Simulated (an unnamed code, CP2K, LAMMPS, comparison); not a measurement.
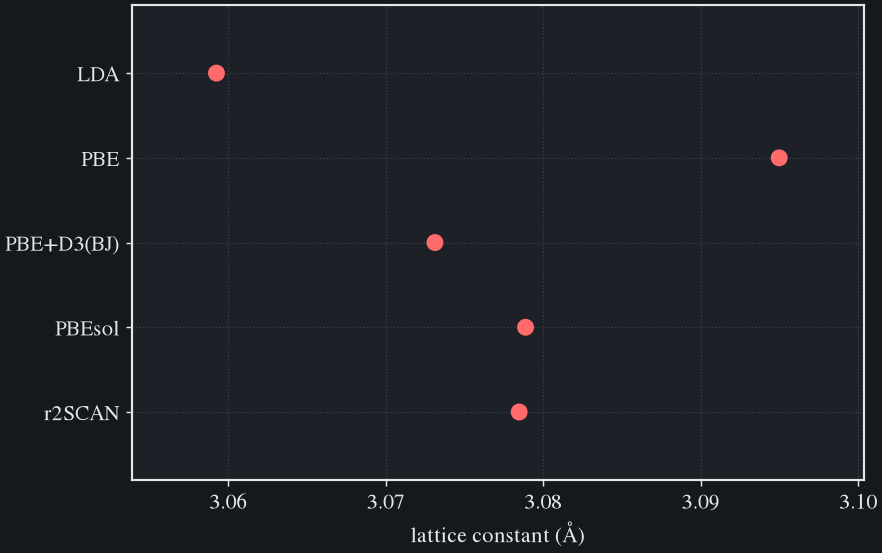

The plot gives the lattice constant a (P6_3mc, standard setting) of SiC (6H hexagonal), space group P6_3mc (No. 186) by several levels of theory; the measured value is left out.

Method: density functional and related methods for the ideal system with static nuclei, beside a published experiment (unnamed code).

measurement temperature 300 K.

The measurement: synchrotron powder XRD; unreacted SiC recovered after laser heating in water at about 42 GPa.

Settings: LDA: 420 eV, k mesh 12×12×2, own relaxed cell; PBE: 420 eV, k mesh 12×12×2, own relaxed cell; PBE+D3(BJ): 420 eV, k mesh 12×12×2, own relaxed cell; PBEsol: 420 eV, k mesh 12×12×2, own relaxed cell; r2SCAN: 500 eV, k mesh 12×12×2, own relaxed cell.

What does the experiment give, and which level comes nearest?

The measured value is 3.081 ± 0.008 Å. Within the uncertainty of the measurement: PBE+D3(BJ); PBEsol; r2SCAN. From nearest to farthest: PBEsol 3.079 (−0.1 %); r2SCAN 3.078 (−0.1 %); PBE+D3(BJ) 3.073 (−0.3 %); PBE 3.095 (+0.5 %); LDA 3.059 (−0.7 %) (values in Å). The measurement lies within the span of the levels: LDA falls short and PBE overshoots, the usual pattern of over- and underbinding.

Keep in mind: about the measurement: unreacted SiC in a mixed-phase sample recovered from 42 GPa and 1800 K; about the measurement and the calculation: same cell edge of the 6H phase; measured at 300 K on recovered powder, computed for static nuclei; runs made as convergence tests (coarser mesh, lower cutoff, thinner slab) are left out here.

Notes kept with the whole set of runs made for this paper; some concern runs or levels that aren't shown here:
- Warning in the output of PBE, cutoff lowered to 240 eV probe on 6×6×2, PBE, cutoff lowered to 240 eV relax on 12×12×2, PBE, cutoff lowered to 240 eV tight on 12×12×2: Warning: basis.ecutwfc = 240 eV is below the records' recommended 420 eV, and the density's cutoff is lower with it unless basis.ecutrho_ratio is high enough to keep the records' density cutoff: compare with a run at a higher cutoff
- Levels with a program named in square brackets are cheap methods (force fields, semi-empirical and tight-binding models, small bases), run as shipped; force fields were fitted by their makers to measured properties of such substances, so their agreement is no prediction.
- The levels marked 'coarse k mesh' or 'cutoff lowered' are unconverged on purpose, to show what the saving costs.
- The runs used are flagged as follows: the cutoff lies below the one recommended for the datasets (PBE, cutoff lowered to 240 eV probe on 6×6×2, PBE, cutoff lowered to 240 eV relax on 12×12×2, PBE, cutoff lowered to 240 eV tight on 12×12×2).
- A check of the database entry that serves as start cell says: an axis about 0.5 % long against later determinations. It is no reference to that extent; relaxed levels don't depend on it.
- Finished on this crystal but giving none of the quantities compared: G0W0 on PBE, dielectric-dependent PBE0, r2SCANh.
- A G0W0 on PBE run 'gw' ended as timeout; a repeat with other settings finished and is the one used.
- A PBE, coarse k mesh run 'elastic' ended as refused; a repeat with other settings finished and is the one used.

Cost (inputs of 12 atoms) on various Arm Neoverse and Intel Xeon processors, for example: PBE single point in the unnamed code (8 runs), 0.69 to 5.2 s each on 1 to 2 threads; r2SCAN single point in the unnamed code, 3.6 s on 4 threads; PBEsol cell relaxation in the unnamed code (2 runs), 8.5 to 13 s each on 4 threads; LDA cell relaxation in the unnamed code, 20 s on 4 threads; r2SCAN cell relaxation in the unnamed code, 41 s on 4 threads. Each time covers all that its run computed. The hosts were shared, and the unnamed code was a development build.
